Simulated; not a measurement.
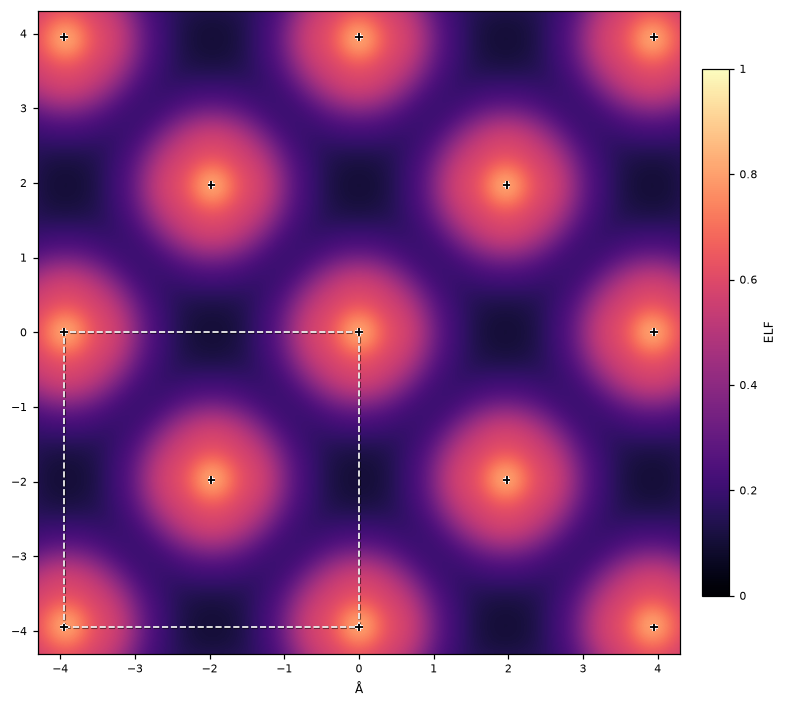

The electron localisation function on a plane through atoms (crosses mark nuclei in the plane).

These are results of an electronic-structure code, DFT r2SCAN, scalar-relativistic, plane waves, PAW, not measurements.

Candidates:
A. W, a = 4.02 Å, b = 4.02 Å, c = 4.02 Å, α = 90.00°, β = 90.00°, γ = 90.00°. Space group Fm-3m.
B. Au, a = 3.95 Å, b = 3.95 Å, c = 3.95 Å, α = 90.00°, β = 90.00°, γ = 90.00°. Space group Fm-3m; changed on purpose from its base cell (volume × 0.88); computed pressure about 29 GPa in this cell; computed without spin polarisation.
C. Ge, a = 5.67 Å, b = 5.67 Å, c = 5.67 Å, α = 90.00°, β = 90.00°, γ = 90.00°. Space group Fd-3m; a cell that goes back to a database of computed crystals (as listed there, or changed since), not necessarily the ambient phase.

**Which candidate gave the map?**

Candidate B: Au on the (001) plane of the conventional cell, which holds Au. Au–Au (2.79 Å): the ELF is about 0.20 at the midpoint; no shared electron pair shows on this line.

Wall time of the runs: r2SCAN single point, 5.8 s; r2SCAN cell relaxation (2 runs), 10 to 15 s each. They ran on one thread of various AMD EPYC and Intel Xeon processors. This isn't a like-for-like benchmark. The hosts were shared with other jobs. The program was a development build.
